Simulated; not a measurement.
The calculation's input:

```
crystal:
  lattice:
    - [-0.0702, 3.51, 3.51]
    - [3.4398, 0.0, 3.4398]
    - [3.51, 3.51, -0.0702]
  atoms:
    - { symbol: Cs, position: [0.0, 0.0, 0.0] }
    - { symbol: Cl, position: [0.5, 0.5, 0.5] }
basis:
  ecutwfc: 500
kpoints:
  mp_grid: { grid: [6, 6, 6] }
hamiltonian:
  xc: r2scan
scf:
  occupations: { method: gaussian, width: 0.05 }
output:
  forces: true
  stress: true
  eigenvalues: true
  write_density: true
  write_potential: true
  elf: true
  volumetric_format: npy
```

Run with:

```sh
dft run input.yaml --threads 1 --pin off --max-ram 2560MiB --backend cpu --events-out ev --progress --plain --runs-dir out
```

Below, planes, directions and counts refer to the conventional cell (a = 4.86 Å, b = 5.06 Å, c = 7.02 Å, α = 90.00°, β = 90.00°, γ = 90.00°).

Space group Immm; changed on purpose from its base cell (strain -0.0400 x Voigt [0, 0, 0, 0, 1, 0], atoms carried along).

All numbers below come from DFT r2SCAN, scalar-relativistic, plane waves, PAW.

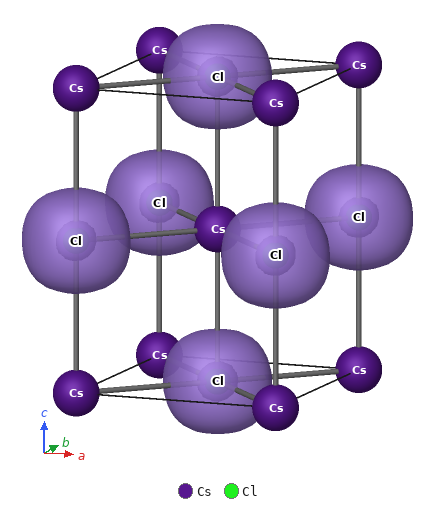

CsCl. Isosurface of the electron localisation function at 0.75 (purple), seen slightly off an axis. Core shells and regions of very low density are left out. Sticks mark near contacts.

**Where are the electrons localised?**

The ELF exceeds this value in two regions wrapped around Cl (the valence shell of each), counted in one cell of 4 atoms. Regions shared between cells count once. Along the contacts the grid gives the following. Cs–Cl (3.51 Å): the ELF is about 0.05 at the midpoint (a largely ionic contact).

The r2SCAN single point behind this (2 atoms in its input) took 10 s of wall time on one thread of Arm Neoverse V1, with a peak memory of 0.61 GiB. The host was shared, and the program was a development build.
